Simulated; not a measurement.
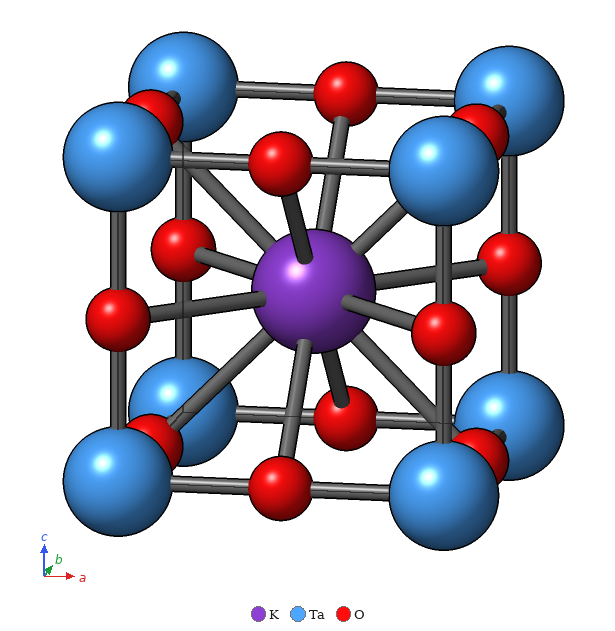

An orthographic ball-and-stick view of the structure, slightly off an axis. The wireframe shows the conventional unit cell.

A stick is drawn for K–O up to 3.50 Å, O–Ta up to 2.50 Å (cut-off distances).

Find the formula by counting the atoms in the cell.

Answer. KTaO3. The cell holds 1 K, 1 Ta, 3 O, counting shared atoms by their share.

Which prototype does it follow?

Answer. Cubic perovskite.

Describe the bonded network.

Answer. The bonds build a three-dimensional framework.

Source of the structure: a measured structure from the Crystallography Open Database. The cell was then strained or its atoms displaced on purpose. A calculation with the program used it as input.

Cost: the run behind this (5 atoms in its input) needed 2.1 s (wall time) on 2 threads of Intel Xeon Platinum 8488C (Sapphire Rapids), with a peak memory of 0.43 GiB. The host was shared, and the program was a development build.
